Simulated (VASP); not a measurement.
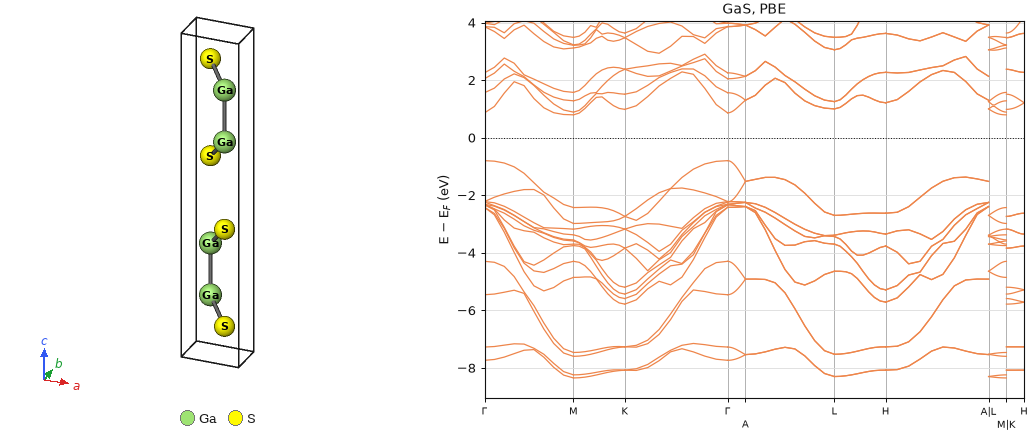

Band structure, beside the structure. Energies are counted from the Fermi level, put mid-gap where there is a gap.

Input of the run:

INCAR:
```
SYSTEM = GaS
PREC     = Accurate       ! precision mode
ENCUT    = 520            ! plane-wave cutoff, eV
EDIFF    = 1E-6           ! SCF threshold, eV
ISMEAR   = 0              ! smearing method
SIGMA    = 0.02           ! smearing width, eV
LREAL    = .False.        ! projectors in reciprocal space
LASPH    = .True.         ! aspherical terms in the spheres
NELM     = 100            ! most SCF steps
ALGO     = Normal         ! electronic algorithm
ISIF     = 2              ! what is computed and relaxed
LWAVE    = .False.        ! write WAVECAR
LCHARG   = .False.        ! write CHGCAR
GGA      = PE             ! functional
NBANDS   = 48             ! bands
```

KPOINTS:
```
regular mesh
0
Gamma
  9 9 2
  0 0 0
```

POSCAR:
```
GaS
1.0
    3.5850000000      0.0000000000      0.0000000000
   -1.7925000000      3.1047010700      0.0000000000
    0.0000000000      0.0000000000     15.5000000000
Ga S
4 4
Direct
    0.3333333300      0.6666666700      0.1700000000
    0.6666666700      0.3333333300      0.6700000000
    0.3333333300      0.6666666700      0.3300000000
    0.6666666700      0.3333333300      0.8300000000
    0.3333333300      0.6666666700      0.6000000000
    0.6666666700      0.3333333300      0.1000000000
    0.3333333300      0.6666666700      0.9000000000
    0.6666666700      0.3333333300      0.4000000000
```

KPOINTS_OPT:
```
path GMKGALHA,LM,KH
10
line-mode
reciprocal
 0.0000000000  0.0000000000  0.0000000000  G
 0.5000000000  0.0000000000  0.0000000000  M

 0.5000000000  0.0000000000  0.0000000000  M
 0.3333333333  0.3333333333  0.0000000000  K

 0.3333333333  0.3333333333  0.0000000000  K
 0.0000000000  0.0000000000  0.0000000000  G

 0.0000000000  0.0000000000  0.0000000000  G
 0.0000000000  0.0000000000  0.5000000000  A

 0.0000000000  0.0000000000  0.5000000000  A
 0.5000000000  0.0000000000  0.5000000000  L

 0.5000000000  0.0000000000  0.5000000000  L
 0.3333333333  0.3333333333  0.5000000000  H

 0.3333333333  0.3333333333  0.5000000000  H
 0.0000000000  0.0000000000  0.5000000000  A

 0.5000000000  0.0000000000  0.5000000000  L
 0.5000000000  0.0000000000  0.0000000000  M

 0.3333333333  0.3333333333  0.0000000000  K
 0.3333333333  0.3333333333  0.5000000000  H
```

System: GaS, space group P6_3/mmc (No. 194), 8 atoms in the cell.

VASP 6.6.1; PBE, VASP PAW PBE potentials, release 64 (Ga_d, S), no spin polarisation, no spin-orbit coupling, 9×9×2 k mesh, 520 eV cutoff, Gaussian smearing of 0.02 eV.

**Is there a gap? Give its size, its kind and where the band edges lie.**

The material is gapped. The gap along this path is 1.59 eV and indirect, from the valence-band top at Γ to the conduction-band bottom at M; the smallest direct gap is 1.66 eV, at Γ. At Γ the lowest conduction band lies only 0.07 eV higher.

**How much do the top valence band and the lowest conduction band disperse along the path?**

The top valence band spans 1.9 eV and the lowest conduction band 1.5 eV.

LDA, GGA and most meta-GGA functionals understate gaps. The cell was derived from a database entry in an earlier step, so it needn't be the measured one.

The PBE band structure behind this (8 atoms in its input) took 6.9 min of wall time on one MPI rank of Intel Xeon Platinum 8488C (Sapphire Rapids). Command: `mpirun -np 1 vasp_std > vasp.out`. The host was shared with other jobs, which can slow a run.
